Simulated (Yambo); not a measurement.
System: zincblende GaAs, space group F-43m, 2 atoms in the primitive cell; cubic a = 5.654 Å. Starting point: PBE, PseudoDojo 0.4.1 SR PBE standard, no spin polarisation, no spin-orbit coupling, 4×4×4 k mesh, 1143 eV cutoff, fixed occupations (Yambo). Many-body step: G0W0 with frequency dependence of W plasmon pole, bands in the response 114, bands in the self-energy 114, cutoff of the response matrix 6 Ry and cutoff of exchange and Vxc 84 Ry.

In PBE the smallest gap over these k points is 0.52 eV, with direct gaps of 0.52 eV at Γ.

### What does G0W0 give?

Over the k points that were corrected, the smallest gap goes from 0.52 eV in PBE (direct at Γ) to 1.34 eV in G0W0 (direct at Γ), a change of +0.82 eV (+159 %). The quasiparticle weight (renormalisation factor) is 0.80 for the top filled and first empty levels.

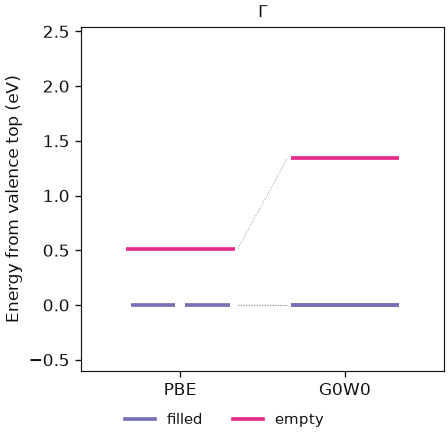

Levels at Γ in PBE and in G0W0, each set counted from its own valence top. Only the states that were corrected are drawn, so degenerate partners can be missing.

```
k point  PBE direct gap (eV)  G0W0 direct gap (eV)
      Γ                 0.52                  1.34
```

The k mesh is coarse (spacing up to 0.48 Å⁻¹), so the values aren't converged. The potentials hold a filled d shell without the s and p states of that shell, which can shift GW gaps by tenths of an eV, either way. Spin-orbit coupling is left out, which matters for As. Bands, cutoffs and mesh are finite, so these values aren't at the basis limit.

Run time: the Yambo run behind this (2 atoms in its input) took 7.5 min (wall time) on one thread of Intel Xeon at 2.5 GHz (Skylake/Cascade Lake). The host was shared with other jobs, which can slow a run. The ground-state run before it isn't counted.
